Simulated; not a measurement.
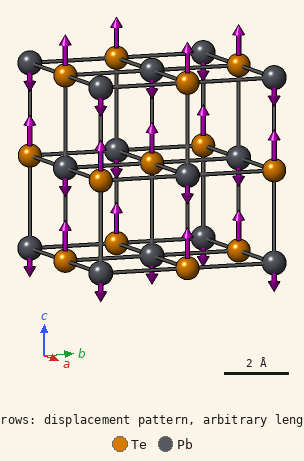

One vibrational mode of solid TePb relaxed at 25 GPa at the zone centre. The purple arrows give the relative displacements of the atoms. The picture is a ball-and-stick view of the conventional cell (4 times the calculation's cell), seen slightly off an axis. Lengths and directions refer to the drawn axes.

Computed with DFT PBE, scalar-relativistic, plane waves, PAW. Settings: plane-wave cutoff 420 eV; k-point mesh 10 × 10 × 10; occupations gaussian; smearing width 0.01 eV; target pressure 25 GPa; no spin polarisation.

Frequencies are those without the non-analytic (LO–TO) term.

Q: Give the symmetry, activity and frequency of this mode.

A: This is the T₁u mode (triply degenerate; one member of the set is drawn) at 121 cm⁻¹, the only optical level, infrared-active by symmetry. The Te sublattice moves against the Pb sublattice, along c; it stretches short Pb–Te bonds (2.95 Å); the kinetic energy is shared as Te 62 %, Pb 38 %.

The PBE phonon run behind this took 53 s on one thread (processor not recorded). The command was `dft run input.yaml --threads 1 --pin off --max-ram 1228MiB --backend cpu --events-out ev --progress --plain --runs-dir out`. The program was a development build.
